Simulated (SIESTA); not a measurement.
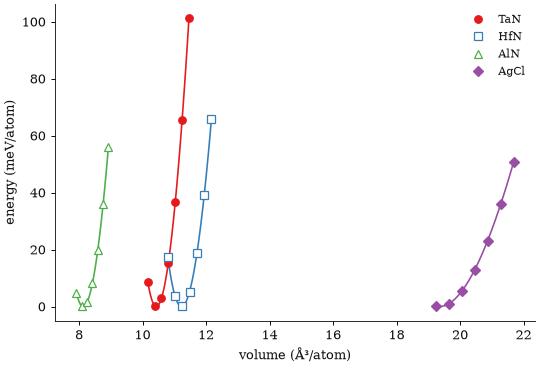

The plot gives the computed energy against volume, with one curve for each compound, for AgCl, AlN, HfN and TaN (all in space group Fm-3m (No. 225)).

Method: DFT in numerical atomic orbitals with pseudopotentials, no spin polarisation; energies at scaled volumes of the given cell, shape and fractions fixed, counted from the fit's minimum, third-order Birch-Murnaghan fit (SIESTA 5.4.2). Level: LDA.

- occupations: Fermi–Dirac
- smearing width: 0.05 eV
- potentials: PseudoDojo 0.4 standard, converted to PSML, two zetas on semicore shells

Settings that differ: TaN: k mesh 10×10×10; HfN: k mesh 10×10×10; AlN: k mesh 11×11×11; AgCl: k mesh 8×8×8.

Q: Order the curves by fitted equilibrium volume, smallest first.

A: AlN 8.131, TaN 10.434, HfN 11.228, AgCl 19.350 Å³/atom.

Q: Order the curves by fitted bulk modulus, smallest first.

A: AgCl 72.7, AlN 266.9, HfN 309.6, TaN 384.1 GPa.

Keep in mind: mulliken charges mean little with such far-reaching orbitals; short basis over semicore shells (TaN, HfN, AgCl).

Timing: 4 timed runs behind this (LDA equation of state; inputs of 2 atoms) took 2.4 to 9.4 min of wall time each, on one thread of various Arm Neoverse and Intel Xeon processors. The hosts were shared with other jobs.
